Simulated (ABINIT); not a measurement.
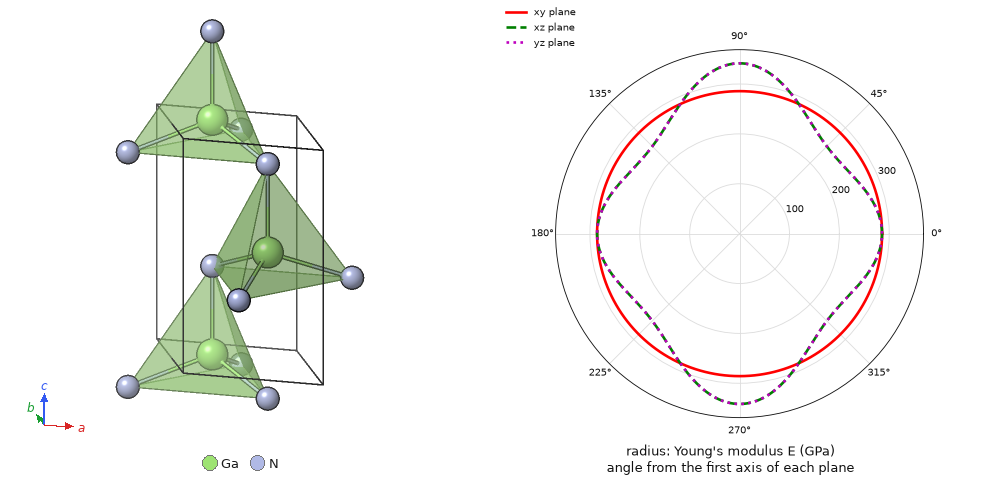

The plot gives the computed Young's modulus as a function of direction in the xy, xz and yz planes for GaN, space group P6_3mc (No. 186). The cell is drawn beside the plot.

The given structure:
```yaml
crystal:
  lattice:
    - [3.18694, 0.00000, 0.00000]
    - [-1.59347, 2.75997, 0.00000]
    - [0.00000, 0.00000, 5.17727]
  atoms:
    - { symbol: Ga, position: [0.33333, 0.66667, 0.99895] }
    - { symbol: Ga, position: [0.66667, 0.33333, 0.49895] }
    - { symbol: N, position: [0.33333, 0.66667, 0.37605] }
    - { symbol: N, position: [0.66667, 0.33333, 0.87605] }
```

How it was computed, with ABINIT 10.8.3: plane-wave DFT, no spin polarisation; elastic constants in Voigt order on the axes of the given cell. Level: PBEsol.

k mesh 8×8×4; occupations fixed; potentials PseudoDojo NC SR PBEsol v0.4.1 standard; wave cutoff 1143 eV; program settings cutoff over hint 1.

This calculation gives: bulk modulus 188.4 GPa, shear modulus 106.8 GPa, least Young's modulus over all directions 245.9 GPa and largest 341.5 GPa.

Now Ga is replaced by Al on all its sites, which gives AlN in the same structure (cell of 10.46 Å³/atom against 11.38). What happens?

The bulk modulus rises from 188.4 to 201.3 GPa (+6.8 %), the shear modulus rises from 106.8 to 120.4 GPa (+13 %), the least Young's modulus over all directions rises from 245.9 to 286.9 GPa (+17 %) and the largest falls from 341.5 to 318.3 GPa (−6.8 %).

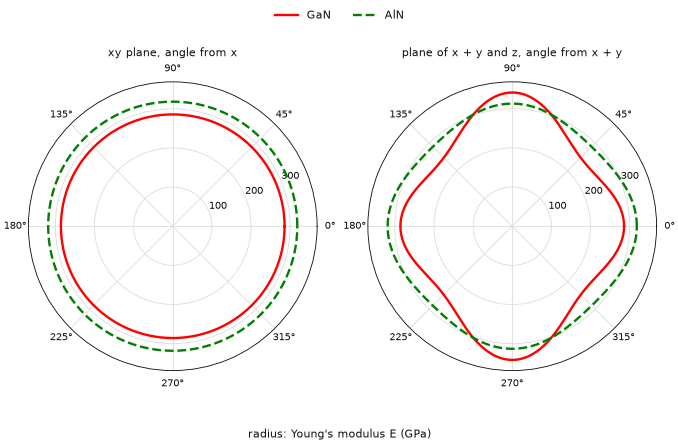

The two results together.

Run times: of two timed runs behind this (PBEsol elastic-constant; inputs of 4 atoms), the shorter took 35 min of wall time and the longer 54 min, on one thread of AMD EPYC 7R13 (Zen 3) or Intel Xeon Platinum 8259CL (Skylake/Cascade Lake). The hosts were shared, so the times are rough.
